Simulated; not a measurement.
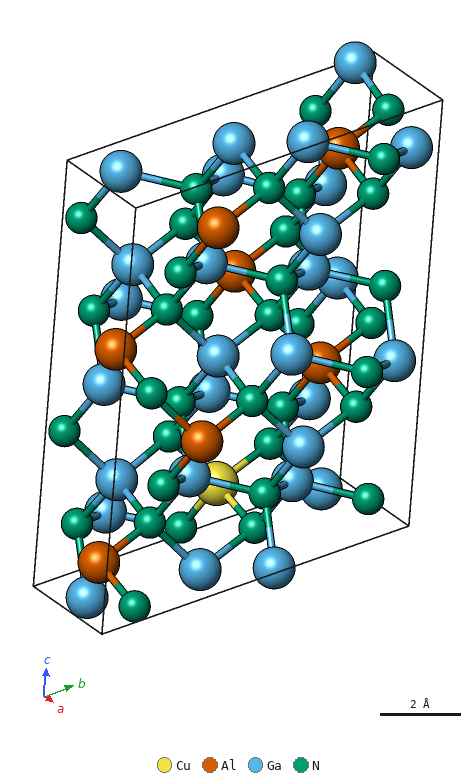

The structure as given in the input (ball-and-stick view of the cell of the calculation, seen slightly off an axis). An atom can appear more than once, as a periodic image.

Geometry relaxation, with input and output: Al$_{7}$Ga$_{24}$CuN$_{32}$ (part 1 of 3)

The run: geometry relaxation of Al$_{7}$Ga$_{24}$CuN$_{32}$ (defect cell, 64 atoms in the cell). Method and program: DFT PBE, scalar-relativistic, plane waves, PAW, spin-polarised.

The structure derives from a Materials Project entry.

Input file
```yaml
crystal:
  lattice:
    - [5.141872, -3.167078, 5.483653]
    - [5.149307, -3.167078, -5.483653]
    - [10.29118, 6.334155, -1.0e-06]
  atoms:
    - { symbol: Cu, position: [0.207723224, 0.5362584046, 0.1284314014], spin: 0.5 }
    - { symbol: Al, position: [0.708778, 0.041473, 0.125125] }
    - { symbol: Al, position: [0.9581916325, 0.294427102, 0.3724467156] }
    - { symbol: Al, position: [0.458778, 0.791473, 0.375125] }
    - { symbol: Al, position: [0.708778, 0.041473, 0.625125] }
    - { symbol: Al, position: [0.208778, 0.541473, 0.625125] }
    - { symbol: Al, position: [0.4577833983, 0.7956538109, 0.8772949962] }
    - { symbol: Al, position: [0.958778, 0.291473, 0.875125] }
    - { symbol: Ga, position: [0.1669470876, 0.834787432, 0.2468071396] }
    - { symbol: Ga, position: [0.667358, 0.332212, 0.249785] }
    - { symbol: Ga, position: [0.917358, 0.582212, 0.499785] }
    - { symbol: Ga, position: [0.417358, 0.082212, 0.499785] }
    - { symbol: Ga, position: [0.667358, 0.332212, 0.749785] }
    - { symbol: Ga, position: [0.167358, 0.832212, 0.749785] }
    - { symbol: Ga, position: [0.417358, 0.082212, 0.999785] }
    - { symbol: Ga, position: [0.9152273674, 0.5803923848, 0.9987796291] }
    - { symbol: Ga, position: [0.5403895832, 0.7089753372, 0.1283509973] }
    - { symbol: Ga, position: [0.0420057026, 0.2120773003, 0.125085324] }
    - { symbol: Ga, position: [0.2966258864, 0.4658724815, 0.3723623589] }
    - { symbol: Ga, position: [0.790447, 0.959121, 0.374784] }
    - { symbol: Ga, position: [0.040447, 0.209121, 0.624784] }
    - { symbol: Ga, position: [0.540447, 0.709121, 0.624784] }
    - { symbol: Ga, position: [0.790447, 0.959121, 0.874784] }
    - { symbol: Ga, position: [0.2857248727, 0.4584166321, 0.8812765381] }
    - { symbol: Ga, position: [0.3382265671, 0.1692552365, 0.2452731139] }
    - { symbol: Ga, position: [0.8297833971, 0.6665588822, 0.2510540152] }
    - { symbol: Ga, position: [0.083098, 0.916857, 0.499977] }
    - { symbol: Ga, position: [0.583098, 0.416857, 0.499977] }
    - { symbol: Ga, position: [0.833098, 0.666857, 0.749977] }
    - { symbol: Ga, position: [0.333098, 0.166857, 0.749977] }
    - { symbol: Ga, position: [0.5846591914, 0.4129479194, 1.0001079453] }
    - { symbol: Ga, position: [0.080262108, 0.9199670346, 1.0040464348] }
    - { symbol: "N", position: [0.0687251702, 0.7386946219, 0.1548775013], spin: 0.5 }
    - { symbol: "N", position: [0.575458, 0.234161, 0.15481] }
    - { symbol: "N", position: [0.825458, 0.484161, 0.40481] }
    - { symbol: "N", position: [0.325458, 0.984161, 0.40481] }
    - { symbol: "N", position: [0.575458, 0.234161, 0.65481] }
    - { symbol: "N", position: [0.075458, 0.734161, 0.65481] }
    - { symbol: "N", position: [0.325458, 0.984161, 0.90481] }
    - { symbol: "N", position: [0.825458, 0.484161, 0.90481] }
    - { symbol: "N", position: [0.4385823869, 0.619391254, 0.0294732428], spin: 0.5 }
    - { symbol: "N", position: [0.94184, 0.116575, 0.029207] }
    - { symbol: "N", position: [0.1838700824, 0.37012697, 0.278327787], spin: 0.5 }
    - { symbol: "N", position: [0.69184, 0.866575, 0.279207] }
    - { symbol: "N", position: [0.94184, 0.116575, 0.529207] }
    - { symbol: "N", position: [0.44184, 0.616575, 0.529207] }
    - { symbol: "N", position: [0.69184, 0.866575, 0.779207] }
    - { symbol: "N", position: [0.19184, 0.366575, 0.779207] }
    - { symbol: "N", position: [0.238137, 0.071987, 0.155062] }
    - { symbol: "N", position: [0.738137, 0.571987, 0.155062] }
    - { symbol: "N", position: [0.988137, 0.821987, 0.405062] }
    - { symbol: "N", position: [0.488137, 0.321987, 0.405062] }
    - { symbol: "N", position: [0.738137, 0.571987, 0.655062] }
    - { symbol: "N", position: [0.238137, 0.071987, 0.655062] }
    - { symbol: "N", position: [0.488137, 0.321987, 0.905062] }
    - { symbol: "N", position: [0.988137, 0.821987, 0.905062] }
    - { symbol: "N", position: [0.366785, 0.699516, 0.283151] }
    - { symbol: "N", position: [0.866785, 0.199516, 0.283151] }
    - { symbol: "N", position: [0.116785, 0.449516, 0.533151] }
    - { symbol: "N", position: [0.616785, 0.949516, 0.533151] }
    - { symbol: "N", position: [0.866785, 0.199516, 0.783151] }
    - { symbol: "N", position: [0.366785, 0.699516, 0.783151] }
    - { symbol: "N", position: [0.616785, 0.949516, 0.033151] }
    - { symbol: "N", position: [0.1153486996, 0.4515475863, 0.0364705], spin: 0.5 }
magnetization:
  spin_polarized: true
basis:
  ecutwfc: 420
  fft_grid_basis: typed
kpoints:
  mp_grid: { grid: [2, 2, 1] }
hamiltonian:
  xc: pbe
  pseudopotentials: { kind: paw }
scf:
  occupations: { method: gaussian, width: 0.05 }
output:
  forces: true
  stress: false
  eigenvalues: false
  bader: false
  write_density: false
  volumetric_format: npy
  populations: true
relax:
  adjacent_minimum: "off"
  max_steps: 30
  f_tol: 0.05
```

Run on 8 threads of Arm Neoverse V2, 24 GiB of memory available, shared host.

Launch command:
```bash
dft run input.yaml --threads 8 --pin off --max-ram 16384MiB --backend cpu --events-out ev --progress --plain --runs-dir out
```

Output
```
settings of this run that can trade accuracy for cost: output.eigenvalues: false. Do not mix this run's numbers with those of runs without the same settings; the input reference describes each key
Engine: dft, aarch64-unknown-linux-gnu
Pseudopotentials: kind: paw
Pseudopotential: Cu, paw, valence charge 19, recommended cutoff 420 eV (normal), Cu.paw
Pseudopotential: Al, paw, valence charge 3, recommended cutoff 420 eV (normal), Al.paw
Pseudopotential: Ga, paw, valence charge 13, recommended cutoff 420 eV (normal), Ga.paw
Pseudopotential: N, paw, valence charge 5, recommended cutoff 420 eV (normal), N.paw
Functional definition: PBE
  parameter kappa = 0.804
  parameter beta = 0.06672455060314922
  exchange = pbe_x(kappa = kappa, mu = beta*pi^2/3)
  correlation = pbe_c(beta = beta)
Crystal: 64 atoms, lattice volume = 714.914 Å³
Basis set: ecut = 420 eV, 14013 PW (Γ), exchange–correlation on 120×120×162 points (8 copies of the dense FFT grid, shifted against one another)
Bands: 322, of which v1, the nominal top of the filled ones, is band 256 counted from 1 (255 counted from 0)
Symmetry: 1 space group operations
Space group: P1 (ITA 1), of the structure as read, at distance tolerance 8.9e-5 Å
Magnetic group: BNS 1.1 (UNI 1), of the structure as read, at distance tolerance 8.9e-5 Å
k-points: 4
Non-local potential: Cu, projectors of the file, l = 0: 3, l = 1: 2, l = 2: 3, l = 3: 1
Non-local potential: Al, projectors of the file, l = 0: 2, l = 1: 2, l = 2: 1
Non-local potential: Ga, projectors of the file, l = 0: 2, l = 1: 2, l = 2: 3, l = 3: 1
Non-local potential: N, projectors of the file, l = 0: 2, l = 1: 2, l = 2: 1
PAW form: soft (Blöchl's): semilocal exchange-correlation on the pseudo side does not see the compensation charge
PAW one-centre angular grid: Cu, 590 points (default); XC on 64 Gauss nodes
PAW one-centre angular grid: Al, 110 points (default); XC on 64 Gauss nodes
PAW one-centre angular grid: Ga, 590 points (default); XC on 64 Gauss nodes
PAW one-centre angular grid: N, 110 points (default); XC on 64 Gauss nodes
Initial density: superposition of atomic densities (chi_scale 0.1, normalization cell, long waves kept (reshape's long-wave potential 0.14 eV rms))
Starting moments: Σ|m| = 2.5 μB on 5 of 64 sites
Initial wavefunctions: pseudopotential atomic-orbital guess
Functional: x = pbe(κ = 0.804, μ = 0.2195149727645171), c = pbe(β = 0.06672455060314922)
SCF iter   1: F=—  HF=-113530.966706 eV  |F-HF|=—  |Δ(HF+E_count)|=         —  Δρ=7.25e-2 (↑5.59e-2 ↓7.25e-2)  dr2=1.06e2  dr2_m=2.45e0  M=2.000 μB ∫|m|=2.200 μB  β_m=0.30  ethr=3.10e-3  ⟨swp⟩=6.0  Hψ=9419  notcnv=0
preconditioner: auto → Kerker (q_TF=auto, 2.581 Å⁻¹)  [metal: Δε(μ)=0.003 eV  Ē_g=16.552 eV  σ=0.050 eV  W_gap=0.03  n_scr=206 (ndim 8)  ℏωp=31.2 eV  f_vac=0.000  D(μ)=20.71/eV (n_scr^D=132)]
spin=Collinear: Kerker preconditioning applied to the charge; magnetization (m = ρ↑ − ρ↓) channel mixes plain (no charge-response kernel on spin).
SCF iter   2: F=—  HF=-113513.521880 eV  |F-HF|=—  |Δ(HF+E_count)|=    1.74e1  Δρ=3.51e-2 (↑3.49e-2 ↓3.51e-2)  dr2=3.30e1  dr2_m=7.48e-2  M=2.000 μB ∫|m|=2.084 μB  β_m=0.30  ethr=3.10e-3  ⟨swp⟩=2.5  Hψ=5072  notcnv=0  defer=476
SCF iter   3: F=—  HF=-113506.311353 eV  |F-HF|=—  |Δ(HF+E_count)|=    7.21e0  Δρ=3.00e-2 (↑1.88e-2 ↓3.00e-2)  dr2=1.26e1  dr2_m=5.48e-1  M=2.000 μB ∫|m|=2.104 μB  β_m=0.30  ethr=3.10e-3  ⟨swp⟩=2.5  Hψ=5080  notcnv=0  defer=468
SCF iter   4: F=—  HF=-113504.549602 eV  |F-HF|=—  |Δ(HF+E_count)|=    1.76e0  Δρ=1.29e-2 (↑1.24e-2 ↓1.29e-2)  dr2=2.60e0  dr2_m=4.67e-2  M=2.000 μB ∫|m|=2.063 μB  β_m=0.30  ethr=2.46e-3  ⟨swp⟩=2.4  Hψ=4301  notcnv=0  defer=466
SCF iter   5: F=—  HF=-113504.321790 eV  |F-HF|=—  |Δ(HF+E_count)|=   2.28e-1  Δρ=3.74e-3 (↑3.35e-3 ↓3.74e-3)  dr2=2.33e-1  dr2_m=2.31e-2  M=2.000 μB ∫|m|=2.062 μB  β_m=0.30  ethr=5.07e-4  ⟨swp⟩=2.2  Hψ=3811  notcnv=0  defer=467
SCF iter   6: F=—  HF=-113504.377088 eV  |F-HF|=—  |Δ(HF+E_count)|=   5.53e-2  Δρ=4.19e-3 (↑2.83e-3 ↓4.19e-3)  dr2=1.89e-1  dr2_m=2.32e-2  M=2.000 μB ∫|m|=2.064 μB  β_m=0.30  ethr=4.56e-5  ⟨swp⟩=2.0  Hψ=3146  notcnv=0  defer=467
SCF iter   7: F=—  HF=-113504.417657 eV  |F-HF|=—  |Δ(HF+E_count)|=   4.06e-2  Δρ=1.22e-3 (↑1.22e-3 ↓1.16e-3)  dr2=2.16e-2  dr2_m=5.20e-3  M=2.000 μB ∫|m|=2.065 μB  β_m=1.00  ethr=3.69e-5  ⟨swp⟩=2.0  Hψ=2967  notcnv=0  defer=467
SCF iter   8: F=—  HF=-113504.426345 eV  |F-HF|=—  |Δ(HF+E_count)|=   8.69e-3  Δρ=1.08e-3 (↑5.31e-4 ↓1.08e-3)  dr2=1.02e-2  dr2_m=1.75e-3  M=2.000 μB ∫|m|=2.074 μB  β_m=0.30  ethr=4.22e-6  ⟨swp⟩=2.0  Hψ=4311  notcnv=0  defer=467
SCF iter   9: F=—  HF=-113504.429036 eV  |F-HF|=—  |Δ(HF+E_count)|=   2.69e-3  Δρ=1.03e-3 (↑5.03e-4 ↓1.03e-3)  dr2=9.83e-3  dr2_m=1.34e-3  M=2.000 μB ∫|m|=2.075 μB  β_m=0.30  ethr=1.99e-6  ⟨swp⟩=1.4  Hψ=2354  notcnv=0  defer=467
Mixer restart at iter 9: flushing history
spin-set hold released at iteration 9 (site moments contracting): the magnetisation degrees of freedom join the quasi-Newton model from the next iteration; the mixer history was flushed
SCF iter  10: F=—  HF=-113504.430428 eV  |F-HF|=—  |Δ(HF+E_count)|=   1.39e-3  Δρ=5.80e-4 (↑3.49e-4 ↓5.80e-4)  dr2=4.33e-3  dr2_m=6.49e-4  M=2.000 μB ∫|m|=2.075 μB  β_m=0.52  ethr=1.92e-6  ⟨swp⟩=2.0  Hψ=3453  notcnv=0  defer=467
SCF iter  11: F=—  HF=-113504.433016 eV  |F-HF|=—  |Δ(HF+E_count)|=   2.59e-3  Δρ=1.20e-3 (↑3.88e-4 ↓1.20e-3)  dr2=1.32e-2  dr2_m=1.32e-3  M=2.000 μB ∫|m|=2.078 μB  β_m=0.52  ethr=8.46e-7  ⟨swp⟩=2.0  Hψ=4165  notcnv=0  defer=467
SCF iter  12: F=—  HF=-113504.431758 eV  |F-HF|=—  |Δ(HF+E_count)|=   1.26e-3  Δρ=2.89e-4 (↑1.08e-4 ↓2.89e-4)  dr2=1.41e-3  dr2_m=9.67e-5  M=2.000 μB ∫|m|=2.079 μB  β_m=0.76  ethr=8.46e-7  ⟨swp⟩=2.0  Hψ=4701  notcnv=0  defer=467
SCF iter  13: F=—  HF=-113504.431875 eV  |F-HF|=—  |Δ(HF+E_count)|=   1.17e-4  Δρ=2.78e-4 (↑8.26e-5 ↓2.78e-4)  dr2=1.26e-3  dr2_m=7.22e-5  M=2.000 μB ∫|m|=2.079 μB  β_m=0.79  ethr=2.74e-7  ⟨swp⟩=2.0  Hψ=4064  notcnv=0  defer=467
SCF iter  14: F=—  HF=-113504.431707 eV  |F-HF|=—  |Δ(HF+E_count)|=   1.68e-4  Δρ=1.03e-4 (↑4.16e-5 ↓1.03e-4)  dr2=2.36e-4  dr2_m=1.53e-5  M=2.000 μB ∫|m|=2.080 μB  β_m=0.69  ethr=2.47e-7  ⟨swp⟩=2.0  Hψ=3021  notcnv=0  defer=467
SCF iter  15: F=—  HF=-113504.431696 eV  |F-HF|=—  |Δ(HF+E_count)|=   1.10e-5  Δρ=8.04e-5 (↑2.16e-5 ↓8.04e-5)  dr2=1.18e-4  dr2_m=1.02e-5  M=2.000 μB ∫|m|=2.080 μB  β_m=0.85  ethr=4.61e-8  ⟨swp⟩=2.0  Hψ=4160  notcnv=0  defer=467
SCF iter  16: F=-113504.431639 eV  HF=-113504.431685 eV  |F-HF|=4.53e-5  |Δ(HF+E_count)|=   1.08e-5  Δρ=4.38e-5 (↑1.95e-5 ↓4.38e-5)  dr2=4.74e-5  dr2_m=2.13e-6  M=2.000 μB ∫|m|=2.079 μB  ethr=1.22e-8  ⟨swp⟩=2.0  Hψ=6765  notcnv=0
SCF 1 converged in 16 iterations: F = -113504.431639 eV  dr2 = 4.74e-5
  greatest PAW one-centre occupation: 1.000 electrons in one spin orbital (limit 2), on the Cu atom at site 0 (counted from 0), in its partial waves of l = 0
relax step   1: F+E_penalty+E_count = -113504.43163947 eV  Δ(F+E_penalty+E_count) = +0.000e0 eV  max|allowed force component| = 1.810e0 eV/Å  Δτ_max = 0.0000 Å  (16 SCF iters, dr2 threshold 6.25e-5 eV, accepted)
Initial density: handed on by an earlier stage of this run
Starting moments: Σ|m| = 2.5 μB on 5 of 64 sites; this step starts from the density that it was given
Initial wavefunctions: those handed on with the density
iter 1 solved again at ethr=2.09e-5 eV; its pass at ethr=3.10e-3 eV (dr2=1.07e-1 eV) is discarded
SCF iter   1: F=—  HF=-113504.900830 eV  |F-HF|=—  |Δ(HF+E_count)|=         —  Δρ=3.70e-3 (↑2.38e-3 ↓3.70e-3)  dr2=1.09e-1  dr2_m=1.28e-2  M=2.000 μB ∫|m|=2.087 μB  β_m=0.30  ethr=2.09e-5  ⟨swp⟩=1.5  Hψ=6407  notcnv=0  defer=468
preconditioner: auto → Resta (q_TF=auto, 2.581 Å⁻¹)  ε∞=4.7  [insulator: Δε(μ)=0.068 eV  Ē_g=16.124 eV  σ=0.050 eV  W_gap=0.66  n_scr=206 (ndim 8)  ℏωp=31.2 eV  f_vac=0.002  D(μ)=3.95/eV (n_scr^D=10)  ε∞_Penn≈4.7]
spin=Collinear: Resta preconditioning applied to the charge; magnetization (m = ρ↑ − ρ↓) channel mixes plain (no charge-response kernel on spin).
SCF iter   2: F=—  HF=-113504.889558 eV  |F-HF|=—  |Δ(HF+E_count)|=   1.13e-2  Δρ=2.30e-3 (↑1.65e-3 ↓2.30e-3)  dr2=4.14e-2  dr2_m=4.98e-3  M=2.000 μB ∫|m|=2.089 μB  β_m=0.42  ethr=2.09e-5  ⟨swp⟩=2.0  Hψ=3385  notcnv=0  defer=468
SCF iter   3: F=—  HF=-113504.887632 eV  |F-HF|=—  |Δ(HF+E_count)|=   1.93e-3  Δρ=2.12e-3 (↑9.77e-4 ↓2.12e-3)  dr2=3.45e-2  dr2_m=4.60e-3  M=2.000 μB ∫|m|=2.087 μB  β_m=0.42  ethr=8.08e-6  ⟨swp⟩=2.0  Hψ=4164  notcnv=0  defer=468
SCF iter   4: F=—  HF=-113504.884520 eV  |F-HF|=—  |Δ(HF+E_count)|=   3.11e-3  Δρ=5.37e-4 (↑2.81e-4 ↓5.37e-4)  dr2=2.89e-3  dr2_m=3.52e-4  M=2.000 μB ∫|m|=2.092 μB  β_m=0.42  ethr=6.73e-6  ⟨swp⟩=2.0  Hψ=4223  notcnv=0  defer=468
SCF iter   5: F=—  HF=-113504.884732 eV  |F-HF|=—  |Δ(HF+E_count)|=   2.12e-4  Δρ=1.85e-4 (↑1.36e-4 ↓1.85e-4)  dr2=4.80e-4  dr2_m=4.76e-5  M=2.000 μB ∫|m|=2.092 μB  β_m=0.71  ethr=5.65e-7  ⟨swp⟩=2.0  Hψ=4377  notcnv=0  defer=468
SCF iter   6: F=—  HF=-113504.884838 eV  |F-HF|=—  |Δ(HF+E_count)|=   1.06e-4  Δρ=1.24e-4 (↑5.64e-5 ↓1.24e-4)  dr2=2.05e-4  dr2_m=1.59e-5  M=2.000 μB ∫|m|=2.093 μB  β_m=0.65  ethr=9.37e-8  ⟨swp⟩=2.0  Hψ=4313  notcnv=0  defer=468
SCF iter   7: F=-113504.884812 eV  HF=-113504.884813 eV  |F-HF|=1.29e-6  |Δ(HF+E_count)|=   2.50e-5  Δρ=2.58e-5 (↑1.40e-5 ↓2.58e-5)  dr2=8.07e-6  dr2_m=9.96e-7  M=2.000 μB ∫|m|=2.093 μB  ethr=1.95e-8  ⟨swp⟩=2.0  Hψ=6999  notcnv=0
SCF 2 converged in 7 iterations: F = -113504.884812 eV  dr2 = 8.07e-6
relax step   2: F+E_penalty+E_count = -113504.88481179 eV  Δ(F+E_penalty+E_count) = -4.532e-1 eV  max|allowed force component| = 9.955e-1 eV/Å  Δτ_max = 0.0575 Å  (7 SCF iters, dr2 threshold 1.00e-4 eV, accepted)
```

The run behind this (64 atoms in its input) needed 1.8 min of wall time on 8 threads of Arm Neoverse V2. The machine was shared, and the program was a development build.
